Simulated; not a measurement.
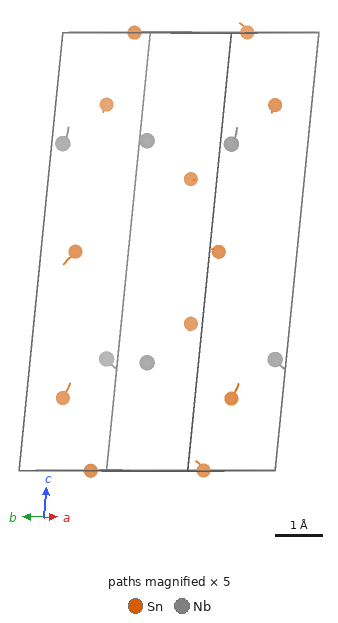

A Born-Oppenheimer molecular dynamics run of a 12-atom cell of NbSn$_{2}$ (set up in Fddd), 30 fs long. Lines trace each atom's path, in the colour of its element; spheres stand at the starting positions. The excursions are magnified 5 times. Seen from a free direction in the reduced simulation cell.

The calculation used DFT, PAW plane waves, PBEsol. Settings: plane-wave cutoff 420 eV; k-point mesh 3 × 2 × 3; Fermi-Dirac smearing 0.1 eV; Langevin thermostat (NVT); set temperature 300 K; time step 1 fs.

Input
```yaml
crystal:
  lattice:
    - [2.9e-07, 5.617707, -1.5e-07]
    - [-1.4e-07, -2.80885325, 9.51271107]
    - [4.90381814, 2.80885325, -7.0e-08]
  atoms:
    - { symbol: Sn, position: [0.4174, 0.8348, 0.0] }
    - { symbol: Sn, position: [0.5826, 0.1652, 0.0] }
    - { symbol: Sn, position: [0.8326, 0.6652, 0.5] }
    - { symbol: Sn, position: [0.6674, 0.3348, 0.5] }
    - { symbol: Sn, position: [0.8313, 0.0, 0.3374] }
    - { symbol: Sn, position: [0.1687, 0.0, 0.6626] }
    - { symbol: Sn, position: [0.4187, 0.5, 0.1626] }
    - { symbol: Sn, position: [0.0813, 0.5, 0.8374] }
    - { symbol: Nb, position: [0.1268, 0.2536, 0.0] }
    - { symbol: Nb, position: [0.8732, 0.7464, 0.0] }
    - { symbol: Nb, position: [0.1232, 0.2464, 0.5] }
    - { symbol: Nb, position: [0.3768, 0.7536, 0.5] }
kpoints:
  mp_grid: { grid: [3, 2, 3] }
magnetization:
  spin_polarized: false
scf:
  occupations: { method: fermi_dirac, width: 0.1 }
hamiltonian:
  pseudopotentials: { kind: paw }
  xc: pbesol
basis:
  ecutwfc: 420
md:
  timestep: 1.0
  n_steps: 30
  ensemble: nvt_langevin
  temperature: 300.0
  initial_velocities: maxwell_boltzmann
  seed: 368995
```

Run as
```bash
dft run input.yaml --threads 2 --pin off --max-ram 2560MiB --backend cpu --events-out ev --progress --plain --runs-dir out
```

### Describe the motion.

Root-mean-square distances from the starting positions over the second half, with the common drift of all atoms taken out: Nb 0.05 Å, Sn 0.05 Å. The run lasts only 30 fs, too short to tell vibration from diffusion.

Limits of the set-up: the k-point mesh may be coarse for a cell with partly filled bands.

Cost: 4.9 min on 2 threads of Arm Neoverse V1, on a shared host, peak memory 0.81 GiB.
